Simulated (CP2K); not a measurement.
# A series of single points on Cd

System: Cd (R-3m, 1 atom in the cell).
Method: Kohn-Sham DFT of a periodic cell, PBE, GTH-PBE with UZH-TZVP basis, no spin polarisation (CP2K 2026.2).

The 6 runs differ only in the geometry, by an even scaling of the cell at fixed fractional positions. The structure derives from a Materials Project entry.

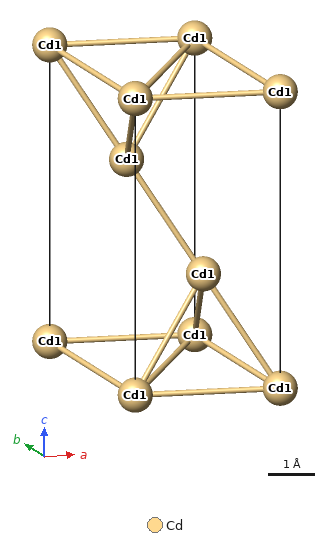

Figure 1. The structure of run 4 (ball-and-stick view of the cell 3 times as large as that of the calculation, set on its symmetry axes, seen at an oblique angle; atoms are numbered from 1 in the order of the input).

### Input of run 4
```
&GLOBAL
  PROJECT cd_eos
  RUN_TYPE ENERGY_FORCE
  PRINT_LEVEL LOW
&END GLOBAL
&FORCE_EVAL
  METHOD QS
  STRESS_TENSOR ANALYTICAL
  &DFT
    BASIS_SET_FILE_NAME BASIS_MOLOPT_UZH
    POTENTIAL_FILE_NAME POTENTIAL_UZH
    WFN_RESTART_FILE_NAME previous-RESTART.kp
    &MGRID
      CUTOFF 450
      REL_CUTOFF 60
      NGRIDS 5
    &END MGRID
    &QS
      METHOD GPW
      EPS_DEFAULT 1.0E-10
    &END QS
    &KPOINTS
      SCHEME MONKHORST-PACK 10 10 10
      GAMMA_CENTERED T
      SYMMETRY T
      SYMMETRY_BACKEND SPGLIB
    &END KPOINTS
    &SCF
      SCF_GUESS RESTART
      EPS_SCF 1.0E-6
      MAX_SCF 100
      ADDED_MOS 8
      CHOLESKY OFF
      EPS_EIGVAL 1.0E-7
      &DIAGONALIZATION ON
        ALGORITHM STANDARD
      &END DIAGONALIZATION
      &MIXING ON
        METHOD BROYDEN_MIXING
        ALPHA 0.4
        BETA 1.5
        NBUFFER 8
      &END MIXING
      &SMEAR ON
        METHOD FERMI_DIRAC
        ELECTRONIC_TEMPERATURE [K] 580.226
      &END SMEAR
    &END SCF
    &XC
      &XC_FUNCTIONAL PBE
      &END XC_FUNCTIONAL
    &END XC
    &PRINT
      &KPOINTS ON
      &END KPOINTS
      &MULLIKEN ON
      &END MULLIKEN
      &MO ON
        ENERGIES T
        OCCUPATION_NUMBERS T
        &EACH
          QS_SCF 0
        &END EACH
        ADD_LAST NUMERIC
      &END MO
    &END PRINT
  &END DFT
  &SUBSYS
    &CELL
      A 3.0939013343 0.0000000000 0.0000000000
      B 1.4001688419 2.7589404997 0.0000000000
      C 1.4001688418 0.8595732538 2.6216190613
      PERIODIC XYZ
    &END CELL
    &COORD
      SCALED
      Cd  0.0000000000 0.0000000000 0.0000000000
    &END COORD
    &KIND Cd
      BASIS_SET TZVP-MOLOPT-PBE-GTH-q12
      POTENTIAL GTH-PBE-q12
    &END KIND
    &PRINT
      &ATOMIC_COORDINATES ON
      &END ATOMIC_COORDINATES
      &CELL ON
      &END CELL
    &END PRINT
  &END SUBSYS
  &PRINT
    &FORCES ON
    &END FORCES
    &STRESS_TENSOR ON
    &END STRESS_TENSOR
  &END PRINT
&END FORCE_EVAL
```

Command:
```bash
OMP_NUM_THREADS=1 cp2k.psmp -i cd_eos.inp -o cd_eos.out
```

Lattice vectors (Å) and fractional positions of run 4:
```
   3.093901    0.000000    0.000000
   1.400169    2.758940    0.000000
   1.400169    0.859573    2.621619
Cd  0.000000  0.000000  0.000000
```

Run 3 differs from it as follows:
```diff
-      A 3.0939013343 0.0000000000 0.0000000000
-      B 1.4001688419 2.7589404997 0.0000000000
-      C 1.4001688418 0.8595732538 2.6216190613
+      A 3.0529176831 0.0000000000 0.0000000000
+      B 1.3816213754 2.7223939383 0.0000000000
+      C 1.3816213753 0.8481868369 2.5868915410
```

### Results, with one run withheld

| run | volume per atom (Å³) | free energy per atom, from the lowest run given (meV) | pressure (GPa) |
| --- | --- | --- | --- |
| 1 | 20.623 | 41.91 | 6.37 |
| 2 | 21.062 | 26.56 | 4.87 |
| 3 | 21.500 | ? | ? |
| 4 | 22.378 | 2.19 | 1.28 |
| 5 | 22.817 | 0.00 | 0.34 |
| 6 | 23.255 | 0.21 | −0.48 |

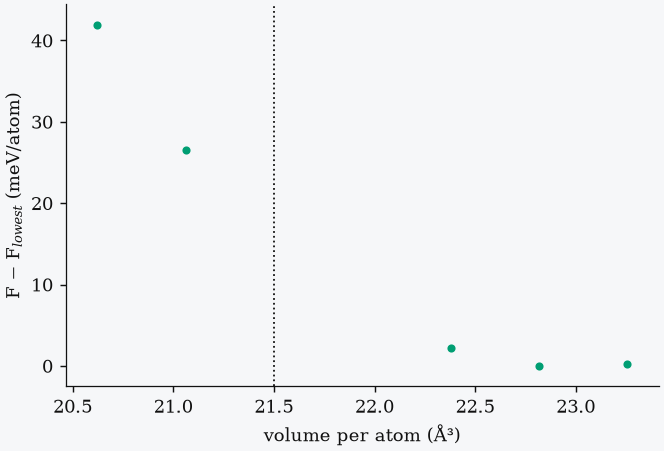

Figure 2. Free energy per atom of the runs given; the dotted line marks run 3.

Estimate the energy of run 3 from the others.

A cubic polynomial in V^(−2/3) (the Birch–Murnaghan form), fitted to the 5 runs given, misses them by at most 0.01 meV per atom. With x = V^(−2/3) − 0.12741 Å⁻², it reads F = 6.4225 + 3574.3 x + 4.9133e+05 x² + 2.2857e+06 x³ (meV per atom). At run 3 it gives 15.13 meV per atom, and the run itself gives 15.11. The slope of the fit gives a pressure −dF/dV of 3.53 GPa there, and the run prints 3.53 GPa. The fit has its minimum at 22.992 Å³ per atom, where V d²F/dV² gives 44.1 GPa. Cell shape and fractional positions are held, so this is the stiffness under even scaling; the relaxed bulk modulus wasn't computed.

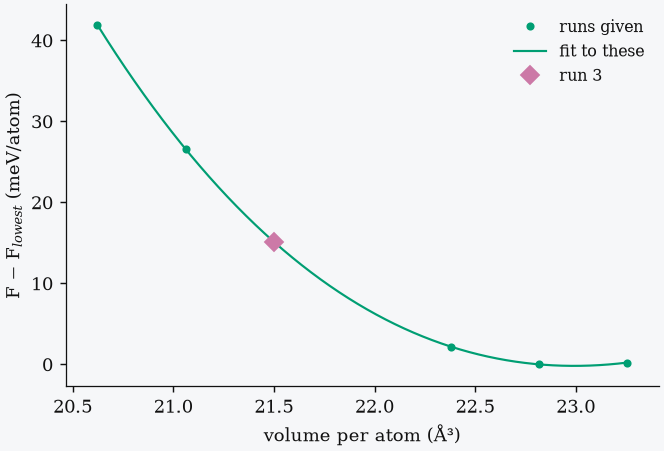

Figure 3. The fit and the withheld run.

### Some lines of the output (run 3)
```
[...]
  Fermi energy:                                                 0.27813656132608
  Total energy:                                               -46.06847439531867
  Total energy (extrapolated to T->0):                        -46.06843158222941
 MO| E(Fermi):            0.278137 a.u.          7.568481 eV
 MO| Band gap:            0.228284 a.u.          6.211916 eV
 MO| Band gap:            0.295575 a.u.          8.043017 eV
 MO| Band gap:            0.358634 a.u.          9.758917 eV
 MO| Band gap:            0.380176 a.u.         10.345117 eV
 MO| Band gap:            0.274702 a.u.          7.475011 eV
 MO| Band gap:            0.154767 a.u.          4.211414 eV
 MO| Band gap:            0.365852 a.u.          9.955343 eV
 MO| Band gap:            0.430075 a.u.         11.702934 eV
 MO| Band gap:            0.416347 a.u.         11.329367 eV
 MO| Band gap:            0.354461 a.u.          9.645386 eV
```

Cost: 6 timed runs behind this (PBE single point) took 45 to 50 s of wall time each (median 48 s), on one thread of Arm Neoverse V1. The hosts were shared with other jobs.
